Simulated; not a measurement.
This input was run:

```yaml
crystal:
  lattice:
    - [2.34465, -1.7134, 0.0]
    - [2.34465, 1.7134, 0.0]
    - [-0.8605543552, 0.0, 5.0594363927]
  atoms:
    - { symbol: Cu, position: [0.4968, 0.0032, 0.5] }
    - { symbol: Cu, position: [0.0032, 0.4968, 0.0] }
    - { symbol: O, position: [0.4056, 0.5714, 0.7537] }
    - { symbol: O, position: [0.5714, 0.4056, 0.2537] }
kpoints:
  mp_grid: { grid: [10, 10, 5] }
  band_path:
    path:
      - [0.0, 0.0, 0.0]
      - [-0.5, -0.5, 0.0]
      - [-0.5249462874, -0.5249462874, 0.3256415493]
      - [-0.5, -0.5, 0.5]
      - [-0.6336780905, -0.3663219095, 0.5]
    npoints: 8
scf:
  occupations: { method: fermi_dirac, width: 0.05 }
hamiltonian:
  xc: pbesol
  pseudopotentials:
    kind: all_electron
    lapw: { basis_error: 0.002 }
    dirac_shells: { Cu: ["2p"] }
output:
  forces: true
  stress: true
  eigenvalues: true
```

System: CuO, space group Cc (No. 9), 4 atoms in the primitive cell.

Computed with an electronic-structure code: PBEsol, all-electron LAPW, inner shells corrected to Dirac's equation, no spin polarisation, no spin-orbit coupling, 10×10×5 k mesh, Fermi-Dirac smearing of 0.05 eV.

Predict the main features of the band structure. The path is Γ–Y–F–L–I.

A metal: 2 bands cross the Fermi level along this path. Bands cross the Fermi level on Γ–Y and F–L, and not on Y–F and L–I. At L the nearest levels lie 0.41 eV below and 5.07 eV above the Fermi level.

The run has no spin polarisation, though such a crystal can be magnetic. Semilocal functionals often make such compounds metallic where correlation or magnetic order opens a gap, which also shifts bond lengths. The k mesh is thin for a metal, so its Fermi level is uncertain. Bands are joined in order of energy, so crossings between the computed points show as kinks or gaps. In reduced coordinates of the cell that was run, Y is (−0.5, −0.5, 0), F is (−0.525, −0.525, 0.326), L is (−0.5, −0.5, 0.5) and I is (−0.634, −0.366, 0.5).

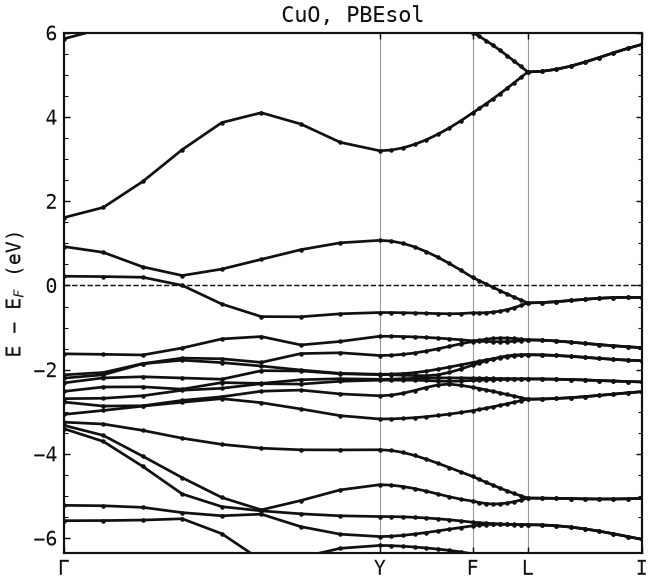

Band structure. Energies are counted from the Fermi level.

The PBEsol band structure behind this (4 atoms in its input) took 2.4 min of wall time on 2 threads of Intel Xeon at 2.5 GHz (Skylake/Cascade Lake), with a peak memory of 0.75 GiB. Command: `dft run input.yaml --threads 2 --pin off --max-ram 8192MiB --backend cpu --events-out ev --progress --plain --runs-dir out`. The host was shared, and the program was a development build.
